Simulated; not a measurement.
Consider SrCl2.

Input file:

```
crystal:
  lattice:
    - [3.4553208695, 3.4553208695, 0.0]
    - [-3.4553208695, 3.4553208695, 0.0]
    - [0.0, 3.4553208695, 3.4553208695]
  atoms:
    - { symbol: Sr, position: [0.0, 0.0, 0.0] }
    - { symbol: Cl, position: [0.25, 0.75, 0.5] }
    - { symbol: Cl, position: [0.75, 0.25, 0.5] }
kpoints:
  mp_grid: { grid: [6, 6, 6] }
scf:
  occupations: { method: fixed }
hamiltonian:
  xc: pbesol
  pseudopotentials: { kind: paw }
relax:
  f_tol: 0.002
  max_steps: 80
  cell: { p_target: 15 }
output:
  forces: true
  stress: true
  write_density: true
  write_potential: true
  elf: true
  volumetric_format: npy
```

Run with:

```sh
dft run input.yaml --threads 1 --pin off --max-ram 3072MiB --backend cpu --events-out ev --progress --plain --runs-dir out
```

Below, planes, directions and counts refer to the conventional cell (a = 6.39 Å, b = 6.39 Å, c = 6.39 Å, α = 90.00°, β = 90.00°, γ = 90.00°).

The fields are those of the relaxed geometry.

Space group Fm-3m; computed pressure about 15 GPa in this cell.

Computed with an electronic-structure code, DFT, PBEsol, PAW with the program's default frozen-core files, scalar-relativistic; relaxation of cell and atoms.

Q: Predict the valence pseudo-density and electron localisation function between the atoms.

A: Sr–Cl (2.77 Å): the density is about 0.23 e/Å³ at the midpoint; the ELF peaks at about 0.90 in the valence shell of Cl, 0.8 Å from its nucleus, and drops to about 0.10 between the two atoms (a largely ionic contact).

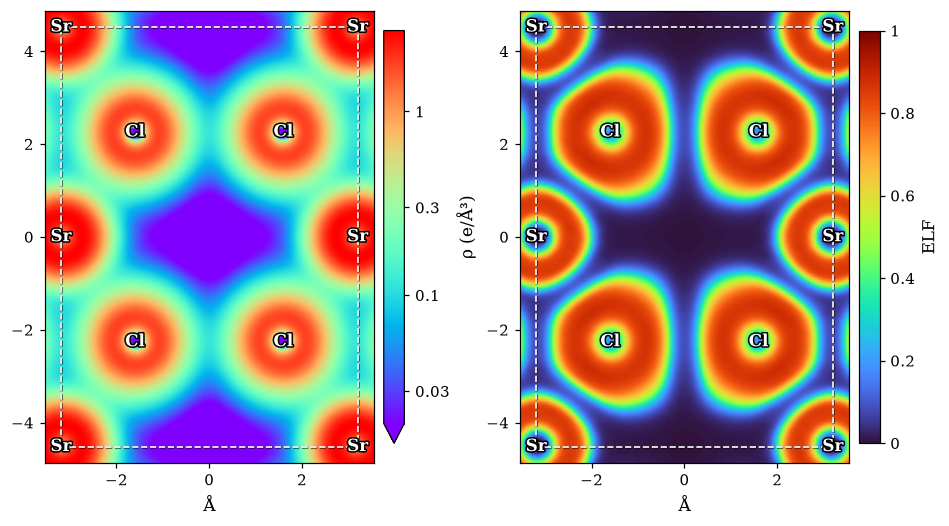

Computed valence pseudo-density and electron localisation function on the (110) plane of the conventional cell, in this order. 

The density is the valence pseudo-density of a PAW calculation; it isn't the true density close to the nuclei.

The PBEsol relaxation behind this (3 atoms in its input) needed 7.1 s of wall time on one thread of Intel Xeon Platinum 8375C (Ice Lake), with a peak memory of 0.38 GiB. The host was shared, and the program was a development build.
